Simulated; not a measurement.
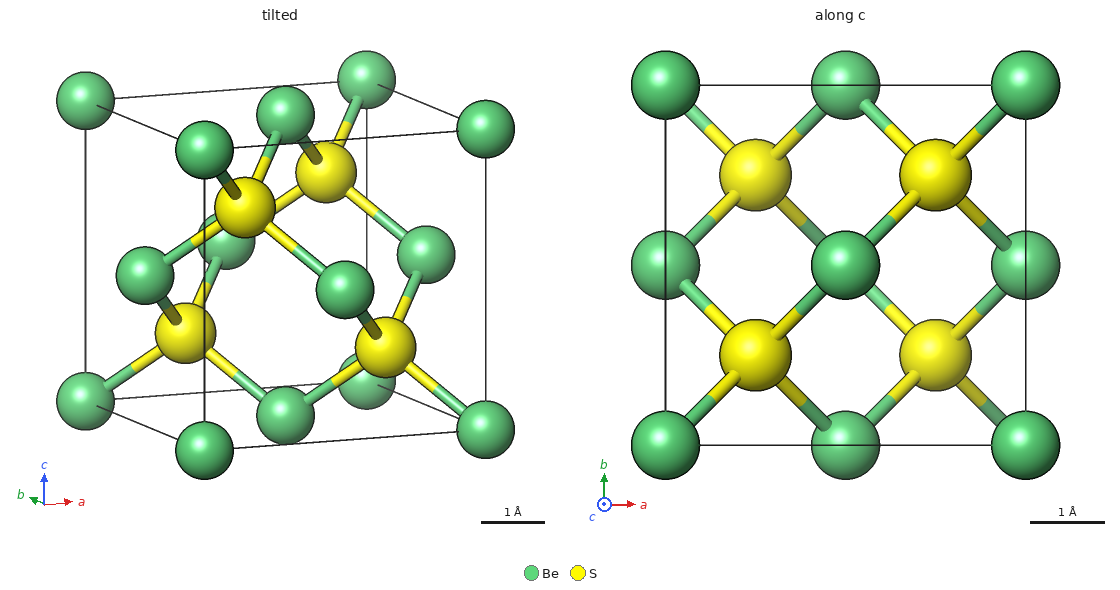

A ball-and-stick rendering, viewed slightly off an axis and along the c axis. The edges of the conventional unit cell are marked.

BeS, zinc blende (sphalerite type), space group F-43m (No. 216), a = 4.869 Å, b = 4.869 Å, c = 4.869 Å, α = 90.00°, β = 90.00°, γ = 90.00°. The initial geometry was a structure as deposited in the Crystallography Open Database. Earlier steps of the study may have refined or changed the cell and positions. It was run through an electronic-structure code as a DFT input.

This one geometry was computed with an electronic-structure code (DFT, plane waves, PAW) at three levels of theory: r2SCAN, HSE06 and PBE. It was relaxed beforehand with r2SCAN.

How does the band gap change with the level of theory?

PBE: a gap of 3.13 eV, indirect; r2SCAN: a gap of 3.59 eV, indirect; HSE06: a gap of 4.09 eV, indirect.

Collect the results in a table.

| level | cutoff (eV) | k-mesh of the run's cell | gap (eV) | pressure (GPa) |
| --- | --- | --- | --- | --- |
| r2SCAN | 500 | 6×6×6 | 3.59 | 0.0 |
| HSE06 | 420 | 4×4×4 | 4.09 | -0.4 |
| PBE | 420 | 6×6×6 | 3.13 | 0.5 |

Gaps are taken on the k-mesh, the band path or extra points of each run.

Wall times with 2 atoms in the input: PBE single point, 0.34 s; r2SCAN single point, 0.68 s; HSE06 single point, 1.9 s. They ran on 4 threads of Arm Neoverse V1. Each time covers all that its run computed. The hosts were shared with other jobs. The program was a development build.
